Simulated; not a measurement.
# W3N4: what the fields show

```
CELL_PARAMETERS angstrom
0.14631 0.00000 -3.88760
0.00000 -4.18022 0.00000
-4.18022 0.00000 0.14631
ATOMIC_POSITIONS crystal
W 0.00000 0.50000 0.50000
W 0.50000 0.50000 0.00000
W 0.50000 0.00000 0.50000
N 0.50000 0.50000 0.50000
N 0.00000 0.00000 0.50000
N 0.00000 0.50000 0.00000
N 0.50000 0.00000 0.00000
```

Space group P2/m; changed on purpose from its base cell (engineering shear strain xz -0.0700, normal strain along z -0.0700); computed pressure about 38 GPa in this cell; PAW files of the earlier set (soft_1).

All numbers below come from an electronic-structure code, DFT PBEsol, scalar-relativistic, plane waves, PAW.

In a PAW calculation such maps are meaningful between the atoms, not at the nuclei.

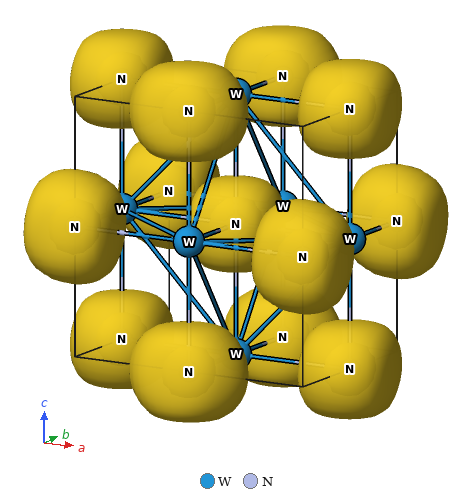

Figure 1. Isosurface of the ELF at 0.65 (yellow), seen slightly off an axis. Core shells and regions of very low density are left out. Sticks mark near contacts.

Q: Where are the electrons localised?

A: The ELF exceeds this value in four regions wrapped around N (the valence shell of each), counted in one cell of 7 atoms. Regions shared between cells count once. Profiles from the grid: W–N (1.95 Å): the ELF peaks at about 0.80 in the valence shell of N, 0.6 Å from its nucleus, and drops to about 0.20 between the two atoms. W–W (2.75 Å): the ELF is about 0.30 at the midpoint (no localised pair shows between them).

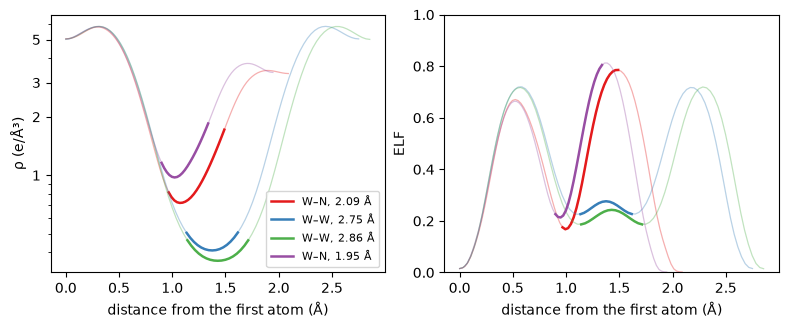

Figure 2. Valence pseudo-density and electron localisation function along straight lines between neighbouring atoms. Thin, pale parts lie inside the atomic spheres.

Q: What can be read from the curves?

A: W–N (2.09 Å): ρ at the midpoint is about 0.73 e/Å³; the ELF peaks at about 0.80 in the valence shell of N, 0.6 Å from its nucleus, and is about 0.20 at the midpoint.
W–W (2.75 Å): ρ at the midpoint is about 0.41 e/Å³; the ELF is about 0.30 at the midpoint: no localised pair shows between them.
W–W (2.86 Å): ρ is about 0.36 e/Å³ halfway; the ELF is about 0.25 at the midpoint; no localised pair shows between them.
W–N (1.95 Å): ρ is about 1 e/Å³ halfway; the ELF peaks at about 0.80 in the valence shell of N, 0.6 Å from its nucleus, and drops to about 0.20 between the two atoms.

Q: Does the calculation give a band gap?

A: It has no gap at the Fermi level in this calculation; for some compounds with open d or f shells that is a failure of the functional, or of the magnetic order tried, and not a property.

Cost: the PBEsol single point behind this (7 atoms in its input) took 43 s (wall time) on 4 threads of Arm Neoverse N1, with a peak memory of 0.93 GiB. Launch command: `dft run input.yaml --threads 4 --pin off --max-ram 8192MiB --backend cpu --events-out ev --progress --plain --runs-dir out`. The host was shared, so the time is rough. The program was a development build.
